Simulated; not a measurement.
This input was run:

```yaml
crystal:
  lattice:
    - [4.54534955, 0.0, 0.0]
    - [0.0, 5.51961944, 0.0]
    - [0.0, 0.0, 4.90919686]
  atoms:
    - { symbol: Ti, position: [0.0, 0.17299093, 0.75] }
    - { symbol: Ti, position: [0.5, 0.32700907, 0.25] }
    - { symbol: Ti, position: [0.0, 0.82700907, 0.25] }
    - { symbol: Ti, position: [0.5, 0.67299093, 0.75] }
    - { symbol: O, position: [0.27145062, 0.38172464, 0.91864908] }
    - { symbol: O, position: [0.77145062, 0.11827536, 0.08135092] }
    - { symbol: O, position: [0.22854938, 0.11827536, 0.41864908] }
    - { symbol: O, position: [0.72854938, 0.38172464, 0.58135092] }
    - { symbol: O, position: [0.27145062, 0.61827536, 0.41864908] }
    - { symbol: O, position: [0.77145062, 0.88172464, 0.58135092] }
    - { symbol: O, position: [0.22854938, 0.88172464, 0.91864908] }
    - { symbol: O, position: [0.72854938, 0.61827536, 0.08135092] }
hamiltonian:
  xc: r2scan
  pseudopotentials: { kind: paw }
  hubbard: { sites: [{ species: Ti, l: d, u_eff: 6.0 }] }
kpoints:
  mp_grid: { grid: [6, 5, 6] }
  band_path:
    path:
      - [[0.0, 0.0, 0.0], [-0.5, 0.0, 0.0], [-0.5, 0.0, -0.5], [0.0, 0.0, -0.5], [0.0, 0.0, 0.0], [0.0, -0.5, 0.0], [-0.5, -0.5, 0.0], [-0.5, -0.5, -0.5], [0.0, -0.5, -0.5], [0.0, -0.5, 0.0]]
      - [[0.0, 0.0, -0.5], [0.0, -0.5, -0.5]]
      - [[-0.5, -0.5, 0.0], [-0.5, 0.0, 0.0]]
      - [[-0.5, 0.0, -0.5], [-0.5, -0.5, -0.5]]
    npoints: 10
scf:
  occupations: { method: fermi_dirac, width: 0.05 }
  n_extra_bands: 30
output:
  forces: true
  stress: true
  eigenvalues: true
  fatbands: false
```

System: TiO$_{2}$, space group Pbcn, 12 atoms in the cell.

Method: r2SCAN, Ti d U = 6 eV, built-in PAW, no spin polarisation, no spin-orbit coupling, 6×5×6 k mesh, 500 eV cutoff, Fermi-Dirac smearing of 0.05 eV.

What will the band structure and density of states look like? The path is Γ–X–S–Y–Γ–Z–U–R–T–Z|Y–T|U–X|S–R.

The material is gapped. The gap along this path is 3.76 eV and indirect, from the valence-band top at Γ to the conduction-band bottom at Y; the smallest direct gap is 3.84 eV, at Γ. At Γ the lowest conduction band lies only 0.08 eV higher. The top valence level at Γ is a single band, not degenerate (spin aside). The next level lies only 0.03 eV lower. The top valence band spans 0.8 eV and the lowest conduction band 0.4 eV. The direct gaps are 3.84 eV at Γ, 4.06 eV at Y and 4.50 eV at T.

The PAW data sets were made with another functional. The cell is at 5 GPa in this functional. The usual form of TiO2 is rutile or anatase. In reduced coordinates of the cell that was run, X is (−0.5, 0, 0), S is (−0.5, 0, −0.5), Y is (0, 0, −0.5), Z is (0, −0.5, 0), U is (−0.5, −0.5, 0), R is (−0.5, −0.5, −0.5) and T is (0, −0.5, −0.5).

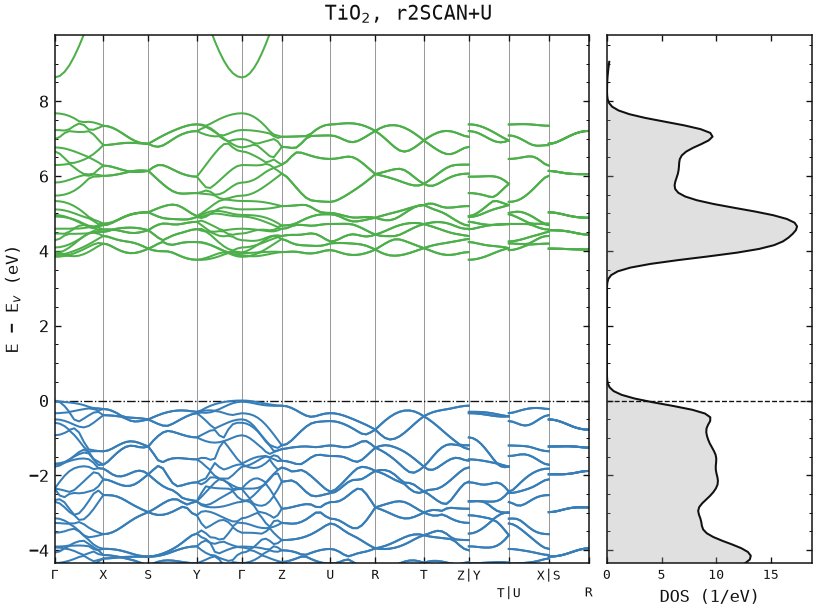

Band structure and density of states. Energies are counted from the top of the valence band. The DOS curve is built from the levels of the k mesh with Gaussians 0.55 eV wide, which also blur the band edges; ripples of that width can come from the mesh.

Run time: the r2SCAN+U band structure behind this (12 atoms in its input) took 34 s on 4 threads of Arm Neoverse V2, with a peak memory of 1.8 GiB. Command: `dft run input.yaml --threads 4 --pin off --max-ram 11264MiB --backend cpu --events-out ev --progress --plain --runs-dir out`. The host was shared, and the program was a development build.
